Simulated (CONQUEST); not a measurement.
# Geometry relaxation, with input and output: ZnO (part 2 of 2)

ZnO (Cmc2₁, 8 atoms in the cell); Kohn-Sham DFT of a periodic cell, PBEsol, PseudoDojo NC PBEsol, no spin polarisation (CONQUEST 1.3); 5×4×3 k-mesh, fermi-dirac of 0.1 eV. The structure derives from an entry of the Crystallography Open Database. It belongs to a series of runs on one base structure; here: edges of the box strained at random at fixed volume.

Geometry of the input (Å; fractional positions):
```
3.2932  0.0000  0.0000
0.0000  5.1877  0.0000
0.0000  0.0000  5.5722
Zn 0.0000  0.0000  0.3333
Zn 0.5000  0.0000  0.8333
Zn 0.0000  0.5000  0.6667
Zn 0.5000  0.5000  0.1667
O  0.0000  0.8790  0.6667
O  0.5000  0.8790  0.1667
O  0.0000  0.3790  0.3333
O  0.5000  0.3790  0.8333
```

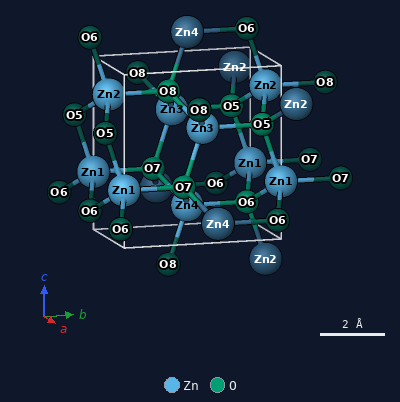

Figure 1. The geometry at step 4 of the log (ball-and-stick view of the cell of the calculation, seen slightly off an axis; neighbours outside the cell are drawn fainter; atoms are numbered from 1 in the order of the input).

The program's output, continued:
```
    Force Residual:              0.00253254 Ha/a0
    Maximum force:               0.00226594 Ha/a0
    Force tolerance:             0.00100000 Ha/a0
    Energy change:              -0.00006184 Ha
      single_step: initial energy is      -901.578729 Ha
          Harris-Foulkes Energy            :      -901.578772706196105 Ha
          Free Energy (E-TS)               :      -901.578822345340541 Ha
          Harris-Foulkes Energy            :      -901.578772775572588 Ha
          Free Energy (E-TS)               :      -901.578822416014646 Ha
          Harris-Foulkes Energy            :      -901.578771782093327 Ha
          Free Energy (E-TS)               :      -901.578821437988040 Ha
          Harris-Foulkes Energy            :      -901.578772166966360 Ha
          Free Energy (E-TS)               :      -901.578821823802286 Ha
      PulayMixSC: Reached SCF tolerance of  0.47056E-07 after      4 iterations
      | Number of electrons      =       104.000015
      | GS Energy as E-(1/2)TS   =      -901.578796995384323 Ha
      | Free Energy as E-TS      =      -901.578821823802286 Ha
      |* Harris-Foulkes energy   =      -901.578772166966360 Ha
      |* DFT total energy        =      -901.578772166905537 Ha
      get_E_and_F: Change in energy during last step of electronic optimisation: -0.38487E-06

      force: Forces on atoms (Ha/a0)
      force:  Atom   X              Y              Z
      force:     1   0.0000000000  -0.0011920636  -0.0012336743
      force:     2   0.0000000000  -0.0011920791  -0.0012336855
      force:     3  -0.0000000000  -0.0011920679   0.0012336736
      force:     4   0.0000000000  -0.0011920826   0.0012336862
      force:     5  -0.0000000000   0.0010179990   0.0018913625
      force:     6  -0.0000000000   0.0010179998   0.0018913758
      force:     7  -0.0000000000   0.0010180010  -0.0018913632
      force:     8  -0.0000000000   0.0010180019  -0.0018913745

      force: Maximum force :        0.00189138(Ha/a0) on atom         6 in z direction
      force: Force Residual:        0.00194379 Ha/a0
      force: Total stress:         -2.30235408     0.00000000    -0.00000000 GPa
                            -0.00000000    -6.01584203    -0.00000001
                            -0.00000000    -0.00000000    -5.05526459
      force: Average pressure:      4.45782023 GPa

      Simulation cell dimensions:     6.2233 a0 x     9.8034 a0 x    10.5299 a0

      Atomic coordinates (a0)
         Atom         X         Y         Z  Species
            1   -0.0000    9.7947    3.4993        1
            2    3.1116    9.7947    8.7642        1
            3   -0.0000    4.8930    7.0306        1
            4    3.1116    4.8930    1.7656        1
            5   -0.0000    8.6270    7.0361        2
            6    3.1116    8.6270    1.7712        2
            7   -0.0000    3.7253    3.4937        2
            8    3.1116    3.7253    8.7587        2
    sqnm: search direction has magnitude          0.00320327

    GeomOpt - Iter:    5 MaxF:   0.00189138 Ha/a0 E:    -901.57877217 Ha dE:    -0.00004349 Ha

    Force Residual:              0.00194379 Ha/a0
    Maximum force:               0.00189138 Ha/a0
    Force tolerance:             0.00100000 Ha/a0
    Energy change:              -0.00004349 Ha
      single_step: initial energy is      -901.578772 Ha
          Harris-Foulkes Energy            :      -901.578812198958076 Ha
          Free Energy (E-TS)               :      -901.578861780762054 Ha
          Harris-Foulkes Energy            :      -901.578811979798161 Ha
          Free Energy (E-TS)               :      -901.578861578935516 Ha
          Harris-Foulkes Energy            :      -901.578811263991952 Ha
          Free Energy (E-TS)               :      -901.578860862159672 Ha
          Harris-Foulkes Energy            :      -901.578811952005140 Ha
          Free Energy (E-TS)               :      -901.578861554720106 Ha
      PulayMixSC: Reached SCF tolerance of  0.88463E-07 after      4 iterations
      | Number of electrons      =       104.000015
      | GS Energy as E-(1/2)TS   =      -901.578836753362566 Ha
      | Free Energy as E-TS      =      -901.578861554720106 Ha
      |* Harris-Foulkes energy   =      -901.578811952005140 Ha
      |* DFT total energy        =      -901.578811951732177 Ha
      get_E_and_F: Change in energy during last step of electronic optimisation: -0.68801E-06

      force: Forces on atoms (Ha/a0)
      force:  Atom   X              Y              Z
      force:     1   0.0000000000  -0.0007073461  -0.0005619732
      force:     2   0.0000000000  -0.0007076539  -0.0005622025
      force:     3   0.0000000000  -0.0007074099   0.0005619630
      force:     4   0.0000000000  -0.0007077083   0.0005622123
      force:     5  -0.0000000000   0.0007524762   0.0014156749
      force:     6  -0.0000000000   0.0007524916   0.0014159326
      force:     7  -0.0000000000   0.0007525063  -0.0014156842
      force:     8  -0.0000000000   0.0007525239  -0.0014159152

      force: Maximum force :        0.00141593(Ha/a0) on atom         6 in z direction
      force: Force Residual:        0.00130140 Ha/a0
      force: Total stress:         -2.53717931     0.00000000    -0.00000000 GPa
                            -0.00000002    -5.88439687    -0.00000006
                            -0.00000000    -0.00000005    -4.98861719
      force: Average pressure:      4.47006446 GPa

      Simulation cell dimensions:     6.2233 a0 x     9.8034 a0 x    10.5299 a0

      Atomic coordinates (a0)
         Atom         X         Y         Z  Species
            1    0.0000    9.7934    3.4978        1
            2    3.1116    9.7934    8.7627        1
            3   -0.0000    4.8917    7.0321        1
            4    3.1116    4.8917    1.7672        1
            5   -0.0000    8.6289    7.0397        2
            6    3.1116    8.6289    1.7748        2
            7   -0.0000    3.7272    3.4902        2
            8    3.1116    3.7272    8.7551        2
    sqnm: search direction has magnitude          0.00936473

    GeomOpt - Iter:    6 MaxF:   0.00141593 Ha/a0 E:    -901.57881195 Ha dE:    -0.00003979 Ha

    Force Residual:              0.00130140 Ha/a0
    Maximum force:               0.00141593 Ha/a0
    Force tolerance:             0.00100000 Ha/a0
    Energy change:              -0.00003979 Ha
      single_step: initial energy is      -901.578812 Ha
          Harris-Foulkes Energy            :      -901.578867433453638 Ha
          Free Energy (E-TS)               :      -901.578916601895230 Ha
          Harris-Foulkes Energy            :      -901.578865932229064 Ha
          Free Energy (E-TS)               :      -901.578915186600625 Ha
          Harris-Foulkes Energy            :      -901.578863711957183 Ha
          Free Energy (E-TS)               :      -901.578912928761724 Ha
          Harris-Foulkes Energy            :      -901.578866128485970 Ha
          Free Energy (E-TS)               :      -901.578915375854308 Ha
          Harris-Foulkes Energy            :      -901.578865152424214 Ha
          Free Energy (E-TS)               :      -901.578914377174897 Ha
          Harris-Foulkes Energy            :      -901.578865078100080 Ha
          Free Energy (E-TS)               :      -901.578914302438989 Ha
      PulayMixSC: Reached SCF tolerance of  0.41220E-07 after      6 iterations
      | Number of electrons      =       104.000017
      | GS Energy as E-(1/2)TS   =      -901.578889690269534 Ha
      | Free Energy as E-TS      =      -901.578914302438989 Ha
      |* Harris-Foulkes energy   =      -901.578865078100080 Ha
      |* DFT total energy        =      -901.578865078062563 Ha
      get_E_and_F: Change in energy during last step of electronic optimisation:  0.74324E-07

      force: Forces on atoms (Ha/a0)
      force:  Atom   X              Y              Z
      force:     1  -0.0000000001  -0.0000575647   0.0003399885
      force:     2  -0.0000000001  -0.0000580466   0.0003396705
      force:     3  -0.0000000000  -0.0000575873  -0.0003399920
      force:     4  -0.0000000001  -0.0000580647  -0.0003396720
      force:     5   0.0000000000   0.0001512936   0.0004360851
      force:     6   0.0000000000   0.0001512993   0.0004364863
      force:     7   0.0000000000   0.0001513148  -0.0004360864
      force:     8   0.0000000000   0.0001513210  -0.0004364818

      force: Maximum force :        0.00043649(Ha/a0) on atom         6 in z direction
      force: Force Residual:        0.00040747 Ha/a0
      force: Total stress:         -2.98001577     0.00000002     0.00000000 GPa
                            -0.00000000    -5.58624160    -0.00000013
                             0.00000000    -0.00000011    -4.72445371
      force: Average pressure:      4.43023703 GPa

      Simulation cell dimensions:     6.2233 a0 x     9.8034 a0 x    10.5299 a0

      Atomic coordinates (a0)
         Atom         X         Y         Z  Species
            1    0.0000    9.7904    3.4997        1
            2    3.1116    9.7904    8.7646        1
            3   -0.0000    4.8887    7.0301        1
            4    3.1116    4.8887    1.7652        1
            5   -0.0000    8.6331    7.0517        2
            6    3.1116    8.6331    1.7868        2
            7   -0.0000    3.7314    3.4781        2
            8    3.1116    3.7314    8.7431        2
    sqnm: search direction has magnitude          0.00294718

    GeomOpt - Iter:    7 MaxF:   0.00043649 Ha/a0 E:    -901.57886508 Ha dE:    -0.00005313 Ha

    Force Residual:              0.00040747 Ha/a0
    Maximum force:               0.00043649 Ha/a0
    Force tolerance:             0.00100000 Ha/a0
    Energy change:              -0.00005313 Ha

    GeomOpt converged in    7 iterations
    sqnm: maximum force below threshold:      0.00044 Ha/a0

    BIBLIOGRAPHY: Please consider citing the following references in the conquest.bib file

    CONQUEST:         Bowler2002pt, Miyazaki2004, Nakata2020
    Basis:            Bowler2019, Nakata2014, Nakata2015
    DM:               Bowler:2006xr
    Pseudopotentials: Hamann2013, Bowler2019
    XC references from LibXC:
```

File coords.dat:
```
    6.2232800887     0.0000000000     0.0000000000
    0.0000000000     9.8034040263     0.0000000000
    0.0000000000     0.0000000000    10.5298601020
8
  0.0000000000   0.0000000000   0.3333333330 1 T T T
  0.5000000000   0.0000000000   0.8333333330 1 T T T
  0.0000000000   0.5000000000   0.6666666670 1 T T T
  0.5000000000   0.5000000000   0.1666666670 1 T T T
  0.0000000000   0.8790100000   0.6666666670 2 T T T
  0.5000000000   0.8790100000   0.1666666670 2 T T T
  0.0000000000   0.3790100000   0.3333333330 2 T T T
  0.5000000000   0.3790100000   0.8333333330 2 T T T
```

File coord_next.dat:
```
      6.22328008870000016      0.00000000000000000      0.00000000000000000
      0.00000000000000000      9.80340402630000085      0.00000000000000000
      0.00000000000000000      0.00000000000000000     10.52986010200000067
       8
      0.00000000000385323      0.99867806268341242      0.33236069905181870     1  T  T  T
      0.50000000000360689      0.99867798378629791      0.83236064511323282     1  T  T  T
     -0.00000000000788299      0.49867804422983386      0.66763929799562116     1  T  T  T
      0.50000000000367262      0.49867796826545757      0.16763935770708011     1  T  T  T
     -0.00000000000435441      0.88062616499961166      0.66968897441223274     2  T  T  T
      0.49999999999504818      0.88062616894130263      0.16968903661519963     2  T  T  T
     -0.00000000000256719      0.38062617361188100      0.33031102282840458     2  T  T  T
      0.49999999999649747      0.38062617824051892      0.83031096834440266     2  T  T  T
```

Trajectory as extended XYZ (Å, eV, eV/Å), 8 frames, from step=0 to step=7:
```
8
Lattice="3.2932 0.0000 0.0000 0.0000 5.1877 0.0000 0.0000 0.0000 5.5722" Properties=species:S:1:pos:R:3:forces:R:3 step=0 energy=-24533.19624
Zn    0.0000    0.0000    1.8574    0.0000  -0.1171  -0.1672
Zn    1.6466    0.0000    4.6435    0.0000  -0.1171  -0.1672
Zn    0.0000    2.5939    3.7148    0.0000  -0.1171   0.1672
Zn    1.6466    2.5939    0.9287    0.0000  -0.1171   0.1672
O     0.0000    4.5601    3.7148    0.0000   0.1328   0.2210
O     1.6466    4.5601    0.9287    0.0000   0.1328   0.2210
O     0.0000    1.9662    1.8574    0.0000   0.1328  -0.2210
O     1.6466    1.9662    4.6435    0.0000   0.1328  -0.2210
8
Lattice="3.2932 0.0000 0.0000 0.0000 5.1877 0.0000 0.0000 0.0000 5.5722" Properties=species:S:1:pos:R:3:forces:R:3 step=1 energy=-24533.19974
Zn    0.0000    5.1865    1.8557    0.0000  -0.1179  -0.1528
Zn    1.6466    5.1865    4.6417    0.0000  -0.1179  -0.1528
Zn    0.0000    2.5927    3.7165    0.0000  -0.1179   0.1528
Zn    1.6466    2.5927    0.9304    0.0000  -0.1179   0.1528
O     0.0000    4.5614    3.7170    0.0000   0.1112   0.1861
O     1.6466    4.5614    0.9310    0.0000   0.1112   0.1861
O     0.0000    1.9676    1.8551    0.0000   0.1112  -0.1861
O     1.6466    1.9676    4.6412    0.0000   0.1112  -0.1861
8
Lattice="3.2932 0.0000 0.0000 0.0000 5.1877 0.0000 0.0000 0.0000 5.5722" Properties=species:S:1:pos:R:3:forces:R:3 step=2 energy=-24533.20240
Zn    0.0000    5.1856    1.8545    0.0000  -0.1457  -0.1828
Zn    1.6466    5.1856    4.6406    0.0000  -0.1457  -0.1828
Zn    0.0000    2.5917    3.7177    0.0000  -0.1457   0.1828
Zn    1.6466    2.5917    0.9316    0.0000  -0.1457   0.1828
O     0.0000    4.5623    3.7185    0.0000   0.0965   0.1636
O     1.6466    4.5623    0.9324    0.0000   0.0965   0.1636
O     0.0000    1.9684    1.8537    0.0000   0.0965  -0.1636
O     1.6466    1.9684    4.6398    0.0000   0.0965  -0.1636
8
Lattice="3.2932 0.0000 0.0000 0.0000 5.1877 0.0000 0.0000 0.0000 5.5722" Properties=species:S:1:pos:R:3:forces:R:3 step=3 energy=-24533.20533
Zn    0.0000    5.1849    1.8530    0.0000  -0.1180  -0.1423
Zn    1.6466    5.1849    4.6390    0.0000  -0.1180  -0.1423
Zn    0.0000    2.5911    3.7192    0.0000  -0.1180   0.1423
Zn    1.6466    2.5911    0.9331    0.0000  -0.1180   0.1423
O     0.0000    4.5635    3.7204    0.0000   0.0812   0.1331
O     1.6466    4.5635    0.9344    0.0000   0.0812   0.1331
O     0.0000    1.9696    1.8517    0.0000   0.0812  -0.1331
O     1.6466    1.9696    4.6378    0.0000   0.0812  -0.1331
8
Lattice="3.2932 0.0000 0.0000 0.0000 5.1877 0.0000 0.0000 0.0000 5.5722" Properties=species:S:1:pos:R:3:forces:R:3 step=4 energy=-24533.20702
Zn    0.0000    5.1838    1.8524    0.0000  -0.0839  -0.0955
Zn    1.6466    5.1838    4.6385    0.0000  -0.0839  -0.0955
Zn    0.0000    2.5899    3.7197    0.0000  -0.0839   0.0955
Zn    1.6466    2.5899    0.9337    0.0000  -0.0839   0.0955
O     0.0000    4.5644    3.7219    0.0000   0.0646   0.1165
O     1.6466    4.5644    0.9358    0.0000   0.0646   0.1165
O     0.0000    1.9705    1.8503    0.0000   0.0646  -0.1165
O     1.6466    1.9705    4.6364    0.0000   0.0646  -0.1165
8
Lattice="3.2932 0.0000 0.0000 0.0000 5.1877 0.0000 0.0000 0.0000 5.5722" Properties=species:S:1:pos:R:3:forces:R:3 step=5 energy=-24533.20820
Zn    0.0000    5.1831    1.8518    0.0000  -0.0613  -0.0634
Zn    1.6466    5.1831    4.6378    0.0000  -0.0613  -0.0634
Zn    0.0000    2.5893    3.7204    0.0000  -0.0613   0.0634
Zn    1.6466    2.5893    0.9343    0.0000  -0.0613   0.0634
O     0.0000    4.5652    3.7234    0.0000   0.0523   0.0973
O     1.6466    4.5652    0.9373    0.0000   0.0523   0.0973
O     0.0000    1.9713    1.8488    0.0000   0.0523  -0.0973
O     1.6466    1.9713    4.6349    0.0000   0.0523  -0.0973
8
Lattice="3.2932 0.0000 0.0000 0.0000 5.1877 0.0000 0.0000 0.0000 5.5722" Properties=species:S:1:pos:R:3:forces:R:3 step=6 energy=-24533.20928
Zn    0.0000    5.1824    1.8509    0.0000  -0.0364  -0.0289
Zn    1.6466    5.1824    4.6370    0.0000  -0.0364  -0.0289
Zn    0.0000    2.5886    3.7212    0.0000  -0.0364   0.0289
Zn    1.6466    2.5886    0.9351    0.0000  -0.0364   0.0289
O     0.0000    4.5662    3.7252    0.0000   0.0387   0.0728
O     1.6466    4.5662    0.9392    0.0000   0.0387   0.0728
O     0.0000    1.9724    1.8469    0.0000   0.0387  -0.0728
O     1.6466    1.9724    4.6330    0.0000   0.0387  -0.0728
8
Lattice="3.2932 0.0000 0.0000 0.0000 5.1877 0.0000 0.0000 0.0000 5.5722" Properties=species:S:1:pos:R:3:forces:R:3 step=7 energy=-24533.21073
Zn    0.0000    5.1809    1.8520    0.0000  -0.0030   0.0175
Zn    1.6466    5.1809    4.6380    0.0000  -0.0030   0.0175
Zn    0.0000    2.5870    3.7202    0.0000  -0.0030  -0.0175
Zn    1.6466    2.5870    0.9341    0.0000  -0.0030  -0.0175
O     0.0000    4.5685    3.7316    0.0000   0.0078   0.0224
O     1.6466    4.5685    0.9455    0.0000   0.0078   0.0224
O     0.0000    1.9746    1.8405    0.0000   0.0078  -0.0224
O     1.6466    1.9746    4.6266    0.0000   0.0078  -0.0224
```

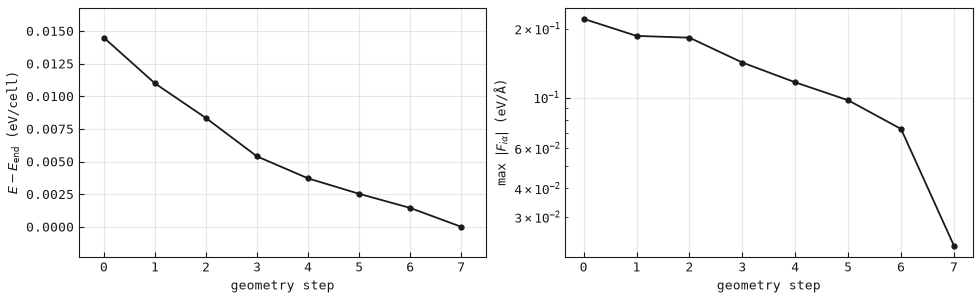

Figure 2. Progress of the relaxation, step by step (steps are counted from 0).

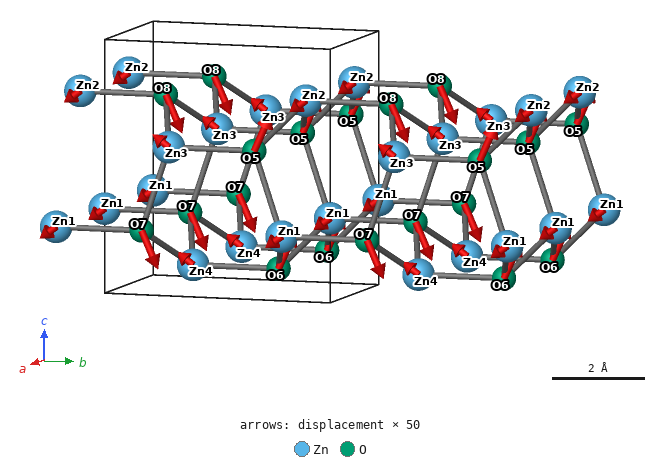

Figure 3. The starting structure with the displacements as red arrows, magnified 50 times (ball-and-stick view of the cell of the calculation, repeated 2 × 2 × 1, seen slightly off an axis). The largest moves, 0.018 Å, are those of O5, O6, O7 and O8. Largest moves by element: O 0.018 Å, Zn 0.009 Å. The lattice vectors keep their values. Among the contacts that change: Zn1–O5 1.961 → 1.977 Å, Zn1–O7 1.966 → 1.981 Å, Zn1–O6 1.992 → 1.977 Å. The space group stays Cmc2_1 (No. 36). Over 7 geometry steps the energy falls by 14.5 meV per cell of the calculation. The largest force component goes from 0.22 to 0.022 eV/Å. (Atoms are counted from 1 in the order of the input.)

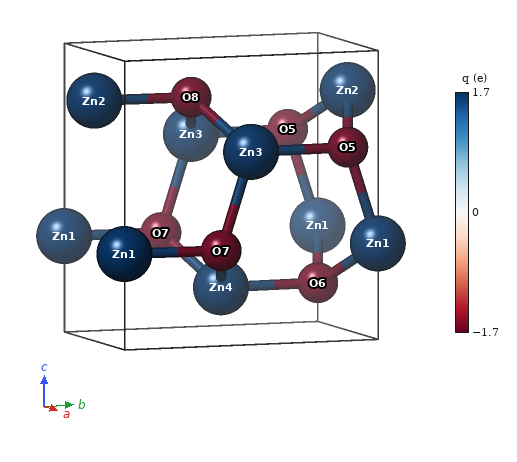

Figure 4. Mulliken charges, as the colour of each atom (ball-and-stick view of the cell of the calculation, seen slightly off an axis; atoms are numbered from 1 in the order of the input). By element: Zn +1.65 and O −1.65 e.

Summary:

```csv
quantity,value
outcome,converged
space group (tolerance 0.01 Å),Cmc2₁ (36)
electrons treated,104
free energy,−24533.2121 eV
Fermi energy,−5.160 eV
gap on the k-point mesh,0.78 eV
pressure,4.43 GPa
final volume,95.20 Å³
largest force (length of the vector) at the end,0.024 eV/Å
final cell,"a = 3.293 Å, b = 5.188 Å, c = 5.572 Å, α = 90.00°, β = 90.00°, γ = 90.00°"
```

Points of doubt noted for this run: small atomic basis.

Hardware used: one thread of Intel Xeon Platinum 8488C (Sapphire Rapids). The host was shared with other jobs.
